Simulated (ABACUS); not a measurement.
**Nd: 7 runs along one coordinate**

System: Nd (Im-3m, 1 atom in the cell).
Method: Kohn-Sham DFT of a periodic cell, PBE, PseudoDojo NC SR 0.4.1 PBE standard, lanthanides 3+ (f in core), spin-polarised (ABACUS 3.10.1).

The 7 runs differ only in the geometry, by an even scaling of the cell at fixed fractional positions. The structure derives from a Materials Project entry.

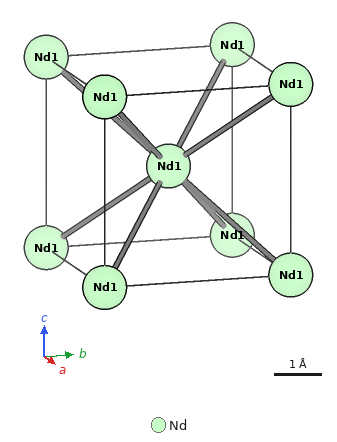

Figure 1. The structure of run 4 (ball-and-stick view of the cell 2 times as large as that of the calculation, set on its symmetry axes, seen slightly off an axis; atoms are numbered from 1 in the order of the input).

## Input file of run 4
```
INPUT_PARAMETERS
suffix              Nd
calculation         scf
basis_type          pw
pseudo_dir          ./
symmetry            1
dft_functional      pbe
ecutwfc             49
pseudo_rcut         10
nspin               2
nbands              10
ks_solver           dav
smearing_method     fd
smearing_sigma      0.00367493
scf_thr             1e-08
scf_nmax            100
mixing_type         broyden
mixing_beta         0.4
cal_force           1
cal_stress          1
kpar                4
```

## File STRU of run 4
```
ATOMIC_SPECIES
Nd 144.2420 Nd.upf

LATTICE_CONSTANT
1.8897261246

LATTICE_VECTORS
-2.0754700287 2.0754700287 2.0754700287
2.0754700287 -2.0754700287 2.0754700287
2.0754700287 2.0754700287 -2.0754700287

ATOMIC_POSITIONS
Direct

Nd
0.0
1
0.0000000000 0.0000000000 0.0000000000 1 1 1 mag 0
```

## File KPT of run 4
```
K_POINTS
0
Gamma
9 9 9 0 0 0
```

Command:
```bash
OMP_NUM_THREADS=1 mpirun -np 4 abacus > log
```

Run 6 differs from it as follows:
```diff
--2.0754700287 2.0754700287 2.0754700287
-2.0754700287 -2.0754700287 2.0754700287
-2.0754700287 2.0754700287 -2.0754700287
+-2.1027819769 2.1027819769 2.1027819769
+2.1027819769 -2.1027819769 2.1027819769
+2.1027819769 2.1027819769 -2.1027819769
```

## Results, with one run withheld

```tsv
run	volume per atom (Å³)	free energy per atom, from the lowest run given (meV)	pressure (GPa)
1	33.615	6.89	1.54
2	34.331	1.77	0.76
3	35.046	0.00	0.04
4	35.761	1.29	−0.61
5	36.476	5.36	−1.21
6	37.191	?	?
7	37.907	20.82	−2.22
```

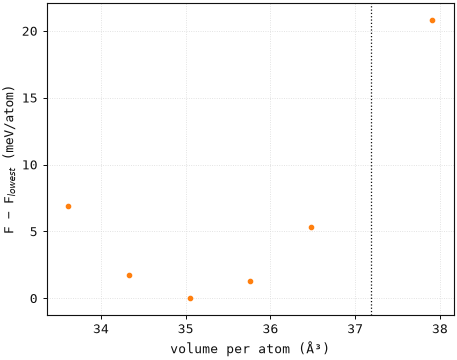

Figure 2. Free energy per atom of the runs given; the dotted line marks run 6.

Estimate the energy of run 6 from the others.

A cubic polynomial in V^(−2/3) (the Birch–Murnaghan form), fitted to the 6 runs given, misses them by at most 0.01 meV per atom. With x = V^(−2/3) − 0.09262 Å⁻², it reads F = 0.43408 − 1283.7 x + 9.4609e+05 x² − 1.4647e+06 x³ (meV per atom). At run 6 it gives 11.94 meV per atom, and the run itself gives 11.96. The slope of the fit gives a pressure −dF/dV of −1.74 GPa there, and the run prints −1.74 GPa. The fit has its minimum at 35.090 Å³ per atom, where V d²F/dV² gives 33.3 GPa: the bulk modulus at this level, since symmetry fixes the shape and the positions.

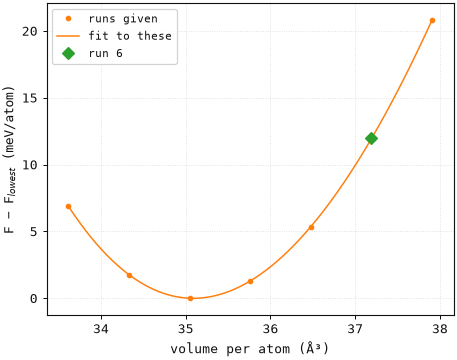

Figure 3. The fit and the withheld run.

## Some lines of the output (run 6)
```
[...]
                             Volume (A^3) = 37.1914
 E_Fermi        0.7436118317         10.1173580118
 E_Fermi        0.7414150162         10.0874688036
 E_Fermi        0.7404753906         10.0746845408
 E_Fermi        0.7387542112         10.0512666938
 E_Fermi        0.7387005417         10.0505364824
 E_Fermi        0.7386959782         10.0504743934
 E_Fermi        0.7386874077         10.0503577852
 E_KS(sigma->0) -76.4316508887       -1039.9059596327
 E_Fermi        0.7386879482         10.0503651395
 final etot is -1039.9161773 eV
 EFERMI = 10.05036514 eV
 TOTAL-PRESSURE: -17.418254 KBAR
 !FINAL_ETOT_IS -1039.9161772585082417 eV
```

Notes: Points of doubt noted for this run: f electrons in core.

Timing: 7 timed runs behind this (PBE equation of state) took 2.3 to 3.9 s of wall time each (median 2.5 s), on 4 MPI ranks of Intel Xeon 6975P-C (Granite Rapids). The hosts were shared with other jobs.
